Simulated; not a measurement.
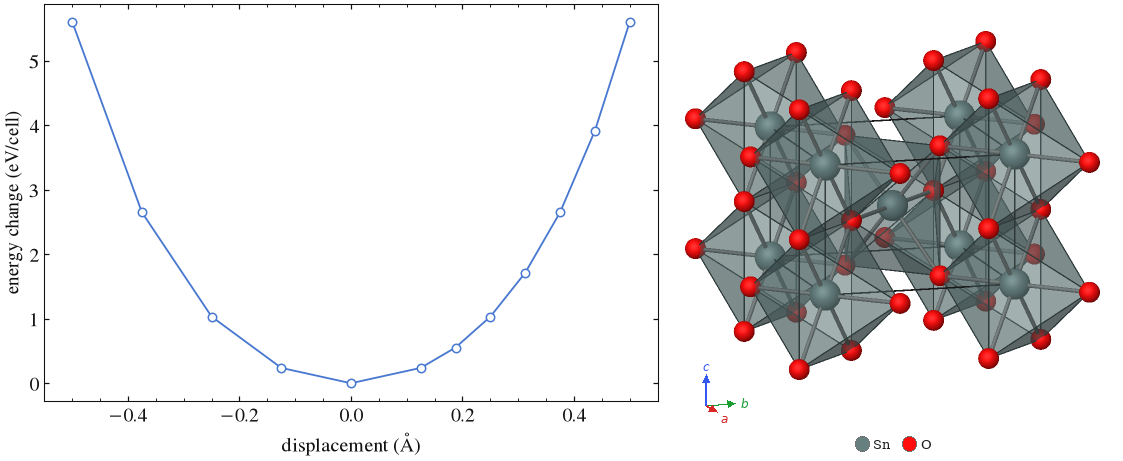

Plotted: energy change against displacement for SnO₂, space group P4_2/mnm (No. 136). The cell is drawn beside the plot.

Structure:
```xyz
6
Lattice="4.7602 0.0000 0.0000 0.0000 4.7602 0.0000 0.0000 0.0000 3.2006" Properties=species:S:1:pos:R:3 pbc="T T T"
Sn    0.0000    0.0000    0.0000
Sn    2.3801    2.3801    1.6003
O     1.4561    1.4561    0.0000
O     0.9240    3.8362    1.6003
O     3.3041    3.3041    0.0000
O     3.8362    0.9240    1.6003
```

How it was computed, with an electronic-structure code: all atoms of one element of a crystal moved along a line, all else fixed, by plane-wave density functional theory with PAW datasets, free energies less that of the undisturbed cell, pressure positive in compression; scalar-relativistic. Level: r2SCAN, no spin polarisation.

wave cutoff 500 eV; k mesh 6×6×8; occupations Gaussian; smearing width 0.05 eV; k shift (0, 0, 0) (mesh steps); start relaxed; moved element O; direction (0.7071, 0.7071, 0) (Cartesian unit vector).

The points at displacement −0.375, −0.125, 0.25 and 0.5 follow from computed ones by symmetry.

From this curve and the settings, what does the calculation give for the force along the direction (sum over moved atoms), pressure and gap on the k mesh at the same points?

The force along the direction (sum over moved atoms) falls from 31.0 eV/Å at displacement −0.5000 Å to −31.0 eV/Å at 0.5000 Å, and changes sign near 0.00 Å. The pressure goes from 34.9 GPa at displacement −0.5000 Å to 34.9 GPa at 0.5000 Å, not monotonically, with a low of 0.0 GPa at 0.0000 Å. The gap on the k mesh stays open and runs from 2.095 eV at displacement −0.5000 Å to 2.095 eV at 0.5000 Å, with its least value, 1.767 eV, at 0.0000 Å.

| displacement (Å) | force along the direction (sum over moved atoms) (eV/Å) | pressure (GPa) | gap on the k mesh (eV) |
| --- | --- | --- | --- |
| −0.5000 | 31.0 | 34.9 | 2.095 |
| −0.3750 | 17.4 | 18.0 | 1.945 |
| −0.2500 | 9.2 | 7.5 | 1.840 |
| −0.1250 | 3.9 | 1.8 | 1.784 |
| 0.0000 | 0.0 | 0.0 | 1.767 |
| 0.1250 | −3.9 | 1.8 | 1.784 |
| 0.1875 | −6.3 | 4.1 | 1.806 |
| 0.2500 | −9.2 | 7.5 | 1.840 |
| 0.3125 | −12.8 | 12.0 | 1.886 |
| 0.3750 | −17.4 | 18.0 | 1.945 |
| 0.4375 | −23.4 | 25.5 | 2.016 |
| 0.5000 | −31.0 | 34.9 | 2.095 |

Run times: 8 of the runs behind this (r2SCAN single point; inputs of 6 atoms) took 7.9 to 17 s of wall time each (median 12 s), on 1 to 2 threads of Arm Neoverse V2 or Intel Xeon 6975P-C (Granite Rapids). Launch command of the longest: `dft run input.yaml --threads 1 --pin off --max-ram 2560MiB --backend cpu --events-out ev --progress --plain --runs-dir out`. The hosts were shared with other jobs. The program was a development build.
